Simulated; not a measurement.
## Single-point calculation, with input and output: VS2

System: VS2 (3 atoms in the cell).
Method: DFT PBE+D3(BJ), scalar-relativistic, plane waves, PAW, spin-polarised.

The structure derives from a Materials Project entry. Figures and captions count atoms from 1; the log counts them from 0 in places.

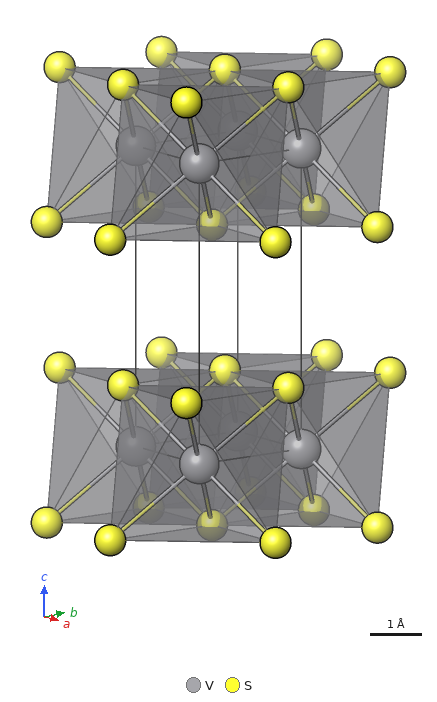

*The structure (polyhedral view of the cell of the calculation, seen slightly off an axis; polyhedra are completed across the faces of the cell).*

### Input
```yaml
crystal:
  lattice:
    - [3.2696652275, 0.0, 0.0]
    - [-1.6348326138, 2.8316131489, 0.0]
    - [0.0, 0.0, 5.93307177]
  atoms:
    - { symbol: V, position: [0.0, 0.0, 0.0], spin: -2.0 }
    - { symbol: S, position: [0.66666667, 0.33333333, 0.76062333] }
    - { symbol: S, position: [0.33333333, 0.66666667, 0.23937667] }
basis:
  ecutwfc: 420
kpoints:
  mp_grid: { grid: [6, 6, 4] }
hamiltonian:
  xc: pbe
  dispersion: d3bj
scf:
  occupations: { method: gaussian, width: 0.1 }
  lower_state_search: "off"
output:
  forces: true
  stress: true
  eigenvalues: true
  populations: true
magnetization:
  spin_polarized: true
```

Launch command:
```bash
dft run input.yaml --threads 2 --pin off --max-ram 5120MiB --backend cpu --events-out ev --progress --plain --runs-dir out
```

### Output
```
Engine: dft, x86_64-unknown-linux-gnu
Pseudopotentials: kind: paw
Pseudopotential: V, paw, valence charge 13, recommended cutoff 420 eV (normal), V.paw
Pseudopotential: S, paw, valence charge 6, recommended cutoff 420 eV (normal), S.paw
Functional definition: PBE
  parameter kappa = 0.804
  parameter beta = 0.06672455060314922
  exchange = pbe_x(kappa = kappa, mu = beta*pi^2/3)
  correlation = pbe_c(beta = beta)
Crystal: 3 atoms, lattice volume = 54.931 Å³
Basis set: ecut = 420 eV, 1087 PW (Γ), exchange–correlation on 48×48×80 points (8 copies of the dense FFT grid, shifted against one another)
Bands: 18, of which v1, the nominal top of the filled ones, is band 13 counted from 1 (12 counted from 0)
Symmetry: 12 space group operations
Space group: P-3m1 (ITA 164), of the structure as read, at distance tolerance 3.8e-5 Å
Magnetic group: BNS 164.85 (UNI 1315), of the structure as read, at distance tolerance 3.8e-5 Å
k-points: 24 of 144
Non-local potential: V, projectors of the file, l = 0: 3, l = 1: 2, l = 2: 3, l = 3: 1
Non-local potential: S, projectors of the file, l = 0: 2, l = 1: 2, l = 2: 2
PAW form: soft (Blöchl's): semilocal exchange-correlation on the pseudo side does not see the compensation charge
PAW one-centre angular grid: V, 590 points (default); XC on 64 Gauss nodes
PAW one-centre angular grid: S, 110 points (default); XC on 64 Gauss nodes
Initial density: superposition of atomic densities (chi_scale 0.1, normalization cell, long waves kept (reshape's long-wave potential 0.05 eV rms))
Starting moments: Σ|m| = 2 μB on 1 of 3 sites
Initial wavefunctions: pseudopotential atomic-orbital guess
Functional: x = pbe(κ = 0.804, μ = 0.2195149727645171), c = pbe(β = 0.06672455060314922)
SCF iter   1: F=—  HF=-4720.685738 eV  |F-HF|=—  |Δ(HF+E_count)|=         —  Δρ=4.46e-2 (↑4.46e-2 ↓3.42e-2)  dr2=3.72e0  dr2_m=5.65e-1  M=-1.101 μB ∫|m|=1.551 μB  β_m=0.30  ethr=3.10e-3  ⟨swp⟩=5.1  Hψ=4239  notcnv=0
preconditioner: auto → Kerker (q_TF=auto, 2.393 Å⁻¹)  [metal: Δε(μ)=0.131 eV  Ē_g=8.138 eV  σ=0.100 eV  W_gap=0.48  n_scr=10 (ndim 8)  ℏωp=20.7 eV  f_vac=0.002  D(μ)=0.87/eV (n_scr^D=2)]
spin=Collinear: Kerker preconditioning applied to the charge; magnetization (m = ρ↑ − ρ↓) channel mixes plain (no charge-response kernel on spin).
SCF iter   2: F=—  HF=-4720.501004 eV  |F-HF|=—  |Δ(HF+E_count)|=   1.85e-1  Δρ=3.69e-2 (↑2.94e-2 ↓3.69e-2)  dr2=1.64e0  dr2_m=4.26e-1  M=-1.018 μB ∫|m|=1.413 μB  β_m=0.30  ethr=3.10e-3  ⟨swp⟩=2.0  Hψ=1466  notcnv=0  defer=21
preconditioner: auto → none  [insulator: Δε(μ)=0.177 eV  Ē_g=8.245 eV  σ=0.100 eV  W_gap=0.69  n_scr=10 (ndim 8)  ℏωp=20.7 eV  f_vac=0.000  D(μ)=1.18/eV (n_scr^D=2)  ε∞_Penn≈7.3]
SCF iter   3: F=—  HF=-4720.227827 eV  |F-HF|=—  |Δ(HF+E_count)|=   2.73e-1  Δρ=3.04e-2 (↑3.04e-2 ↓1.16e-2)  dr2=1.01e0  dr2_m=1.66e-1  M=-1.015 μB ∫|m|=1.472 μB  β_m=0.30  ethr=3.10e-3  ⟨swp⟩=2.8  Hψ=1564  notcnv=0  defer=21
SCF iter   4: F=—  HF=-4720.163320 eV  |F-HF|=—  |Δ(HF+E_count)|=   6.45e-2  Δρ=2.12e-2 (↑1.76e-2 ↓2.12e-2)  dr2=3.69e-2  dr2_m=1.83e-1  M=-0.889 μB ∫|m|=1.304 μB  β_m=0.30  ethr=3.10e-3  ⟨swp⟩=2.0  Hψ=1319  notcnv=0  defer=24
SCF iter   5: F=—  HF=-4720.189022 eV  |F-HF|=—  |Δ(HF+E_count)|=   2.57e-2  Δρ=1.51e-2 (↑1.46e-2 ↓1.51e-2)  dr2=3.02e-3  dr2_m=1.10e-1  M=-0.869 μB ∫|m|=1.262 μB  β_m=0.30  ethr=1.48e-4  ⟨swp⟩=2.5  Hψ=1568  notcnv=0  defer=26
SCF iter   6: F=—  HF=-4720.204155 eV  |F-HF|=—  |Δ(HF+E_count)|=   1.51e-2  Δρ=1.22e-2 (↑1.17e-2 ↓1.22e-2)  dr2=4.38e-4  dr2_m=7.18e-2  M=-0.842 μB ∫|m|=1.218 μB  β_m=0.30  ethr=1.21e-5  ⟨swp⟩=2.0  Hψ=1305  notcnv=0  defer=26
SCF iter   7: F=—  HF=-4720.213481 eV  |F-HF|=—  |Δ(HF+E_count)|=   9.33e-3  Δρ=9.70e-3 (↑9.59e-3 ↓9.70e-3)  dr2=3.80e-5  dr2_m=4.68e-2  M=-0.822 μB ∫|m|=1.180 μB  β_m=0.30  ethr=1.75e-6  ⟨swp⟩=2.4  Hψ=1452  notcnv=0  defer=26
SCF iter   8: F=—  HF=-4720.219481 eV  |F-HF|=—  |Δ(HF+E_count)|=   6.00e-3  Δρ=8.00e-3 (↑7.83e-3 ↓8.00e-3)  dr2=2.95e-5  dr2_m=3.16e-2  M=-0.803 μB ∫|m|=1.146 μB  β_m=0.30  ethr=1.52e-7  ⟨swp⟩=2.1  Hψ=1472  notcnv=0  defer=26
SCF iter   9: F=—  HF=-4720.223512 eV  |F-HF|=—  |Δ(HF+E_count)|=   4.03e-3  Δρ=6.63e-3 (↑6.63e-3 ↓6.45e-3)  dr2=3.94e-5  dr2_m=2.15e-2  M=-0.786 μB ∫|m|=1.115 μB  β_m=0.30  ethr=1.18e-7  ⟨swp⟩=2.1  Hψ=1459  notcnv=0  defer=26
Mixer restart at iter 9: flushing history
spin-set hold released at iteration 9 (site moments contracting): the magnetisation degrees of freedom join the quasi-Newton model from the next iteration; the mixer history was flushed
SCF iter  10: F=—  HF=-4720.226342 eV  |F-HF|=—  |Δ(HF+E_count)|=   2.83e-3  Δρ=5.81e-3 (↑5.30e-3 ↓5.81e-3)  dr2=2.42e-4  dr2_m=1.55e-2  M=-0.769 μB ∫|m|=1.086 μB  β_m=0.44  ethr=1.18e-7  ⟨swp⟩=2.3  Hψ=1454  notcnv=0  defer=26
SCF iter  11: F=—  HF=-4720.247917 eV  |F-HF|=—  |Δ(HF+E_count)|=   2.16e-2  Δρ=7.95e-3 (↑7.95e-3 ↓4.90e-3)  dr2=1.58e-1  dr2_m=1.26e-3  M=-0.728 μB ∫|m|=0.997 μB  β_m=0.18  ethr=1.18e-7  ⟨swp⟩=4.0  Hψ=2425  notcnv=0  defer=26  recentre
SCF iter  12: F=—  HF=-4720.231544 eV  |F-HF|=—  |Δ(HF+E_count)|=   1.64e-2  Δρ=3.15e-3 (↑3.15e-3 ↓3.12e-3)  dr2=2.31e-5  dr2_m=4.94e-3  M=-0.725 μB ∫|m|=1.007 μB  β_m=0.55  ethr=1.18e-7  ⟨swp⟩=3.7  Hψ=2402  notcnv=0  defer=26
SCF iter  13: F=—  HF=-4720.235114 eV  |F-HF|=—  |Δ(HF+E_count)|=   3.57e-3  Δρ=7.38e-4 (↑5.70e-4 ↓7.38e-4)  dr2=4.20e-5  dr2_m=2.07e-4  M=-0.655 μB ∫|m|=0.882 μB  β_m=0.78  ethr=9.23e-8  ⟨swp⟩=3.0  Hψ=1953  notcnv=0  defer=26
SCF iter  14: F=—  HF=-4720.235703 eV  |F-HF|=—  |Δ(HF+E_count)|=   5.88e-4  Δρ=1.41e-4 (↑1.41e-4 ↓1.00e-4)  dr2=3.10e-5  dr2_m=4.56e-6  M=-0.627 μB ∫|m|=0.823 μB  β_m=0.69  ethr=9.23e-8  ⟨swp⟩=3.0  Hψ=1726  notcnv=0  defer=26
SCF iter  15: F=—  HF=-4720.235704 eV  |F-HF|=—  |Δ(HF+E_count)|=   1.59e-6  Δρ=5.76e-5 (↑5.05e-5 ↓5.76e-5)  dr2=9.22e-6  dr2_m=8.58e-7  M=-0.626 μB ∫|m|=0.820 μB  β_m=0.60  ethr=9.23e-8  ⟨swp⟩=2.0  Hψ=1261  notcnv=0  defer=26
SCF iter  16: F=—  HF=-4720.235703 eV  |F-HF|=—  |Δ(HF+E_count)|=   9.19e-7  Δρ=2.74e-5 (↑2.01e-5 ↓2.74e-5)  dr2=3.16e-7  dr2_m=2.57e-7  M=-0.625 μB ∫|m|=0.819 μB  β_m=0.69  ethr=3.69e-8  ⟨swp⟩=2.0  Hψ=1141  notcnv=0  defer=26
iter 17 did not close the SCF: its close was put off for a magnetic moment that had not settled (scf_convergence_deferred on its scf_iter line)
SCF iter  17: F=-4720.235704 eV  HF=-4720.235704 eV  |F-HF|=5.95e-8  |Δ(HF+E_count)|=   4.79e-7  Δρ=1.12e-5 (↑1.02e-5 ↓1.12e-5)  dr2=3.03e-8  dr2_m=5.49e-8  M=-0.625 μB ∫|m|=0.818 μB  β_m=0.85  ethr=4.00e-10  ⟨swp⟩=7.1  Hψ=3727  notcnv=0
iter 18 did not close the SCF: its close was put off for a magnetic moment that had not settled (scf_convergence_deferred on its scf_iter line)
SCF iter  18: F=-4720.235704 eV  HF=-4720.235704 eV  |F-HF|=3.66e-9  |Δ(HF+E_count)|=   1.33e-7  Δρ=2.89e-6 (↑1.80e-6 ↓2.89e-6)  dr2=4.56e-10  dr2_m=2.69e-9  M=-0.625 μB ∫|m|=0.818 μB  β_m=0.92  ethr=1.21e-10  ⟨swp⟩=2.0  Hψ=2870  notcnv=0
SCF iter  19: F=-4720.235704 eV  HF=-4720.235704 eV  |F-HF|=7.28e-12  |Δ(HF+E_count)|=   6.43e-9  Δρ=8.44e-7 (↑5.34e-7 ↓8.44e-7)  dr2=1.65e-10  dr2_m=1.83e-10  M=-0.625 μB ∫|m|=0.818 μB  ethr=1.82e-12  ⟨swp⟩=1.0  Hψ=2525  notcnv=0
SCF 1 converged in 19 iterations: F = -4720.235704 eV  dr2 = 1.65e-10
  greatest PAW one-centre occupation: 1.000 electrons in one spin orbital (limit 2), on the V atom at site 0 (counted from 0), in its partial waves of l = 0
```

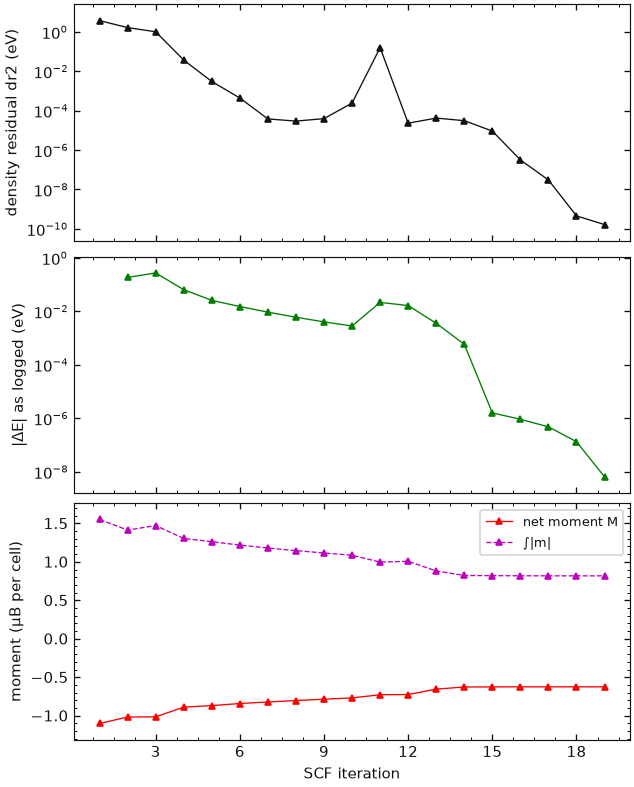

*Convergence of the self-consistent field: density residual dr2, size of the energy change and magnetic moment against the SCF iteration.*

The residual falls unevenly and jumps up by a factor of two or more 2 times on the way down. The net moment goes from −1.1 to −0.6 μB per cell.

```
SCF converged after 19 iterations
Magnetization: -0.6249 μB (12.1875 up, 12.8125 down)
Absolute magnetization: 0.8176 μB (∫|ρ↑−ρ↓|, with the PAW one-centre terms)
Spin contamination: 0.0262 ħ² per cell (⟨S²⟩ above its minimum at these occupations)
Per-site moments (μB) at R_I (Å): [(-0.5833730392482288, 0.9744651339021521), (0.033277737366075484, 0.9744651339021521), (0.03327773736607557, 0.9744651339021525)]
Free energy (F): -4720.235704 eV
Harris-Foulkes:  -4720.235704 eV  (|F-HF|=7.28e-12)
Internal energy: -4720.227687 eV  (E = F + TS)
E sigma→0 (E₀):  -4720.231695 eV
Entropy (-TS):   -0.008017 eV (-2.672 meV/atom)
Fermi energy:    8.274713 eV
--- Per-component energies (eV) ---
  E_band       = -245.755391
  E_kinetic    = 548.230647
  E_local      = -2092.015027  (includes V_loc(G=0)·N_el)
  E_nonlocal   = 10.046628
  E_hartree    = 916.839620
  E_xc         = -324.394103
  E_vxc        = -339.881625  (∫ρ·V_xc dr)
  E_paw        = -2312.219508  (= ΣΔE_a)
  E_vpaw       = -205.815399  (= ΣTr[D̂ρ^β])
  E_aug_tail   = 0.000270  (compensation charges beyond the density's cutoff)
  E_ewald      = -1465.577212
  E_disp       = -1.139003  (pairwise vdW)
  E_smearing   = -0.008017  (= −TS)
  E_closure    = 0.000000  (closes the sum)
  Σ components = -4720.235704   (vs F -4720.235704, Δ=0.00e0)
--- Forces (eV/Å), atoms counted from 1 ---
  atom   1  V      0.00000000    -0.00000000     0.00000000
  atom   2  S     -0.00000000     0.00000000    -0.21247495
  atom   3  S      0.00000000    -0.00000000     0.21247495
  max |Σ_I F_I| component: 1.16e-18 eV/Å
--- Stress (GPa, compression-positive) ---
       -6.236814      -0.000000      -0.000000
        0.000000      -6.236814       0.000000
       -0.000000       0.000000      -0.775339
  P = ⅓ Tr σ = -4.4163 GPa (-44.163 kbar)
--- Band table (eV; the first three rows and the last of 48) ---
  k-point 0 ↑: bands = ["-56.2460", "-30.0988", "-30.0988", "-29.9682", "-6.1130", "-4.5186", "2.5094", "5.2968", "5.2968", "7.6032", "8.4026", "8.4026", "8.4132", "8.4132", "8.7027", "11.5133", "11.5133", "14.7938"]
  k-point 1 ↑: bands = ["-56.2460", "-30.0988", "-30.0988", "-29.9683", "-6.0125", "-4.6979", "2.9844", "5.3064", "5.3064", "6.5634", "8.3527", "8.3527", "8.4107", "8.4107", "9.1469", "11.5960", "11.5960", "14.8403"]
  k-point 2 ↑: bands = ["-56.2460", "-30.0988", "-30.0988", "-29.9683", "-5.8815", "-4.9036", "3.7081", "5.3161", "5.3161", "5.5235", "8.3068", "8.3068", "8.4056", "8.4056", "9.3512", "11.6787", "11.6787", "14.9769"]
  k-point 23 ↓: bands = ["-56.8874", "-30.7996", "-30.7996", "-30.6320", "-3.8789", "-3.8789", "3.3646", "3.3646", "3.7318", "4.8480", "5.5181", "5.5181", "8.5630", "8.7662", "8.7662", "11.1246", "11.1246", "15.6508"]
--- Löwdin populations: 3 sites ---
  site symbol       q [e]    m [muB]
     0      V     12.3090    -0.7232
     1      S      6.2486     0.0538
     2      S      6.2486     0.0538
  spilling = 0.007753 (of n_electrons = 25.000000)
```

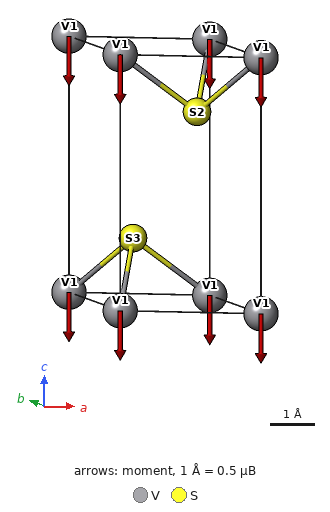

*Magnetic moments of the sites as red arrows (ball-and-stick view of the cell of the calculation, seen slightly off an axis; atoms are numbered from 1 in the order of the input); small moments hardly show. The run is collinear, so the axis drawn is arbitrary.*

Site moments: V1 (−0.58 μB). They are counted near the atoms and needn't add up to the moment of the cell.

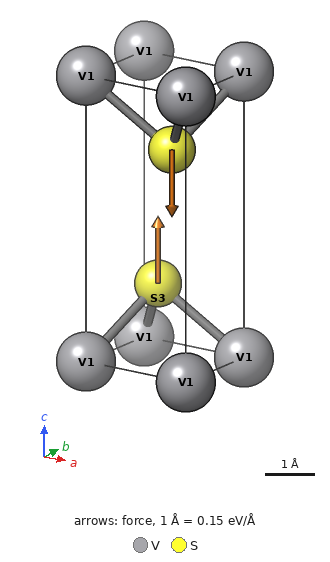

*Forces on the atoms as orange arrows (ball-and-stick view of the cell of the calculation, seen slightly off an axis; atoms are numbered from 1 in the order of the input).*

The largest act on S2, S3 (0.21 eV/Å). The geometry is not a stationary point of this energy.

### Summary

- outcome: converged
- space group (tolerance 0.01 Å): P-3m1 (164)
- electrons treated: 25
- free energy: −4720.2357 eV
- Fermi energy: 8.275 eV
- gap on the k-point mesh: none (metallic)
- net moment of the cell: −0.62 μB
- integrated absolute moment: 0.82 μB
- pressure: −4.42 GPa
- largest force (length of the vector): 0.212 eV/Å
- hardware: 2 threads of INTEL XEON PLATINUM @ 2.10GHz (Emerald Rapids), 24 GiB of memory available, shared host
- wall time: 2.2 s (CPU time 4 s)
- peak memory: 0.39 GiB
